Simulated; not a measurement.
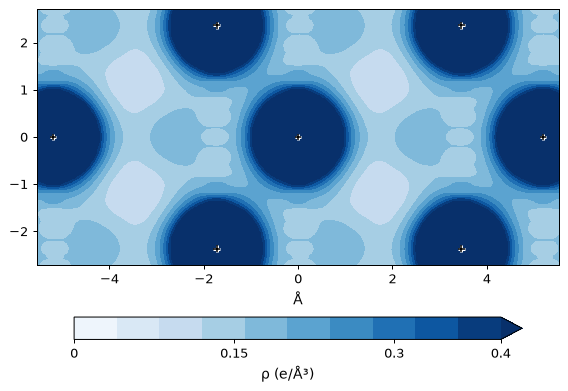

The valence charge density (pseudo) on a plane through atoms (crosses mark nuclei in the plane).

These are results of an electronic-structure code, Kohn-Sham DFT of a periodic cell, PBEsol, built-in PAW, not measurements.

Candidates:
A. MoS$_{2}$, a = 3.18 Å, b = 3.18 Å, c = 21.67 Å, α = 90.00°, β = 90.00°, γ = 120.00°. Space group P-3m1; a cell that goes back to a database of computed crystals (as listed there, or changed since), not necessarily the ambient phase.
B. Ti$_{3}$Si, a = 6.29 Å, b = 6.29 Å, c = 6.29 Å, α = 90.00°, β = 90.00°, γ = 90.00°. Space group Fm-3m; a cell that goes back to a database of computed crystals (as listed there, or changed since), not necessarily the ambient phase; computed pressure about −5 GPa in this cell.
C. Ge, a = 2.98 Å, b = 5.19 Å, c = 4.73 Å, α = 90.00°, β = 90.00°, γ = 90.00°. Space group Cmcm; a cell that goes back to a database of computed crystals (as listed there, or changed since), not necessarily the ambient phase.

Which system is this?

Candidate C: Ge on the (100) plane of the conventional cell, which holds Ge. Ge–Ge (2.93 Å): ρ at the midpoint is about 0.21 e/Å³.

Wall times: PBEsol single point (2 runs, 2 to 4 atoms), 1.7 to 4.7 s each; PBEsol band structure (6 atoms), 65 s. They ran on one thread of Intel Xeon at 2.3 GHz. The times give a sense of scale, and aren't a controlled comparison. The hosts were shared with other jobs. The program was a development build.
